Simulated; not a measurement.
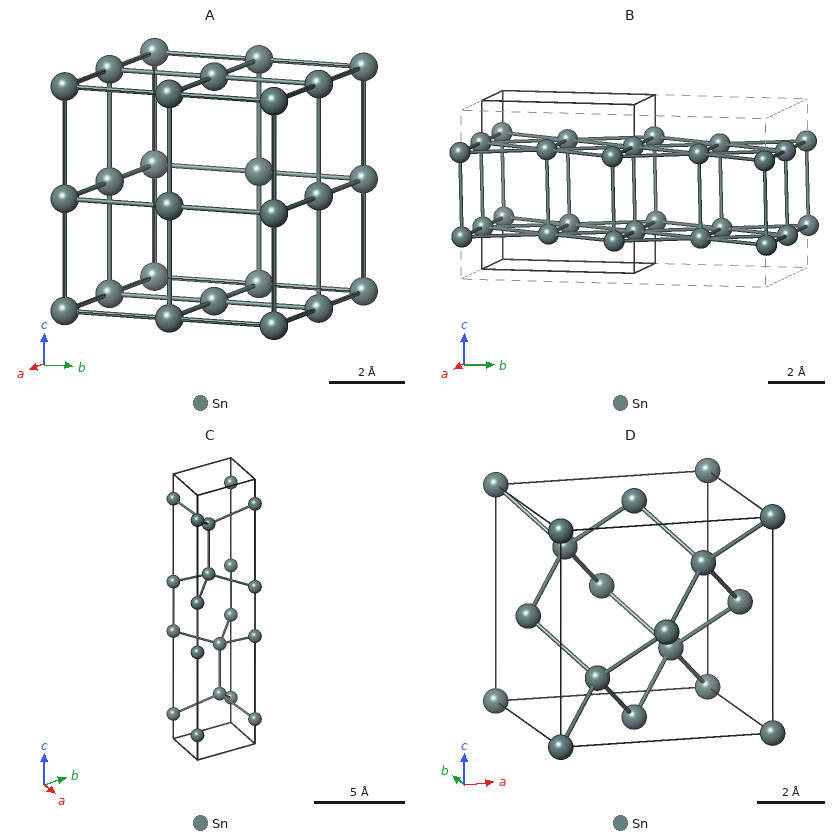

Four structures of Sn, each relaxed to rest (conventional cells in solid outline, small ones repeated, each panel with its own scale). Method: DFT PBE, scalar-relativistic, plane waves, PAW, without spin polarisation.

**What are the structures shown?**

A: 7 atoms a cell on a primitive cubic lattice, Pm-3m; B: 4 atoms a cell on a base-centred orthorhombic lattice, Cmcm; C: 8 atoms a cell on a primitive hexagonal lattice, P6_3/mmc; D: diamond, Fd-3m.

**Rank them by energy, lowest first.**

D, then C (+9 meV/atom), B (+42 meV/atom) and A (+208 meV/atom), energies at zero smearing.

**Collect the results in a table.**

| panel | structure | E − E(lowest) (meV/atom) | volume (Å³/atom) | gap (eV) |
| --- | --- | --- | --- | --- |
| D | Fd-3m | 0 | 36.8 | metal |
| C | P6_3/mmc | 9 | 36.8 | metal |
| B | Cmcm | 42 | 28.4 | metal |
| A | Pm-3m | 208 | 32.3 | metal |

Some of these may be structure types tried for this composition rather than known phases, and the most stable form need not be among them. Gaps are taken on the k-mesh, the band path or extra points of each run.

Wall time of the runs: PBE single point (2 runs, 6 to 7 atoms), 62 s to 2.2 min each on 1 to 2 threads; PBE cell relaxation (2 runs, 2 to 8 atoms), 3 to 6.1 min each on one thread. They ran on various Arm Neoverse and Intel Xeon processors (where recorded). Each time covers all that its run computed. Some hosts were shared, so the times are rough. The program was a development build.
